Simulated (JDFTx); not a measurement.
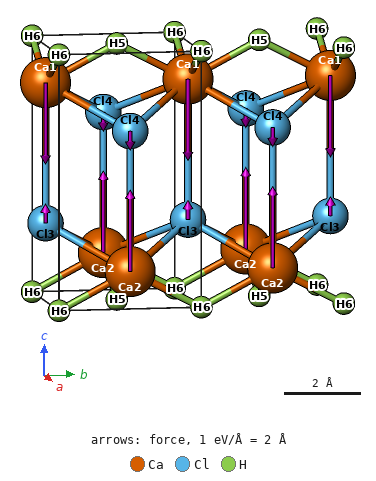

Starting geometry of solid CaHCl (set up in P4/nmm) with the computed forces as purple arrows. A ball-and-stick model of the cell of the calculation, repeated 1 × 2 × 1 with one cell outlined, seen slightly off an axis.

The run lets cell and atoms move.

The calculation used JDFTx 1.7.0 (patched build), Kohn-Sham DFT of a periodic cell, PBEsol, PseudoDojo-SR-PBEsol-0.4.1-standard.

Input
```
lattice \
    3.8510000000     0.0000000000     0.0000000000 \
    0.0000000000     3.8510000000     0.0000000000 \
    0.0000000000     0.0000000000     6.8610000000
latt-scale 1.889726124626 1.889726124626 1.889726124626
coords-type Lattice
ion Ca     0.5000000000     0.0000000000     0.8540000000 1
ion Ca     0.0000000000     0.5000000000     0.1460000000 1
ion Cl     0.5000000000     0.0000000000     0.3050000000 1
ion Cl     0.0000000000     0.5000000000     0.6950000000 1
ion H      0.5000000000     0.5000000000     0.0000000000 1
ion H      0.0000000000     0.0000000000     0.0000000000 1

ion-species pseudo/Ca.upf
ion-species pseudo/Cl.upf
ion-species pseudo/H.upf
elec-cutoff 36 288
elec-ex-corr gga-PBEsol
kpoint-folding 6 6 3
elec-smearing Fermi 0.0018374661
elec-n-bands 25
electronic-SCF nIterations 100 energyDiffThreshold 1e-09
electronic-minimize nIterations 30 energyDiffThreshold 1e-7
forces-output-coords Cartesian
lattice-minimize nIterations 40 energyDiffThreshold 1e-6

dump-name run.$VAR
dump End Ecomponents EigStats BandEigs Kpoints Forces Stress
```

Run as
```bash
jdftx -c 2 -i CaHCl.in -o CaHCl.out
```

Q: Is this structure relaxed? If not, where do the atoms go?

A: It isn't relaxed: the largest force vector, on Ca atoms, is 1.10 eV/Å. The atoms end up moving mostly along the starting forces (cosine between the two patterns 0.88). The energy falls by 80.1 meV per atom in 16 geometry steps. The largest force component goes from 1.1 to 0.0024 eV/Å. Pressure: 1.54 GPa at the start and 0.00 GPa at the end. The largest moves relative to the cell, 0.32 Å, are those of Ca1 and Ca2. Ca1 goes along −c. By element the largest moves are Ca 0.32 Å, Cl 0.29 Å. H stays in place. Cell: a = b 3.851 → 3.775 Å (−2.0 %), c 6.861 → 6.744 Å (−1.7 %). Volume −5.6 %. Among the contacts that change: Ca1–Cl3 3.767 → 3.089 Å, Ca1–Cl3 (another image) 3.094 → 3.655 Å, Ca1–Ca2 3.381 → 3.736 Å, Ca1–H5 2.170 → 2.296 Å. Bond angles that change, for instance: Ca1–H6–Ca1 125.0° → 110.6°, Ca1–H6–Ca2 102.3° → 108.9°. The space group stays P4/nmm (No. 129).

The PBEsol cell relaxation behind this (6 atoms in its input) took 35 min of wall time on 2 threads of Arm Neoverse V1. The host was shared, so the time is rough.
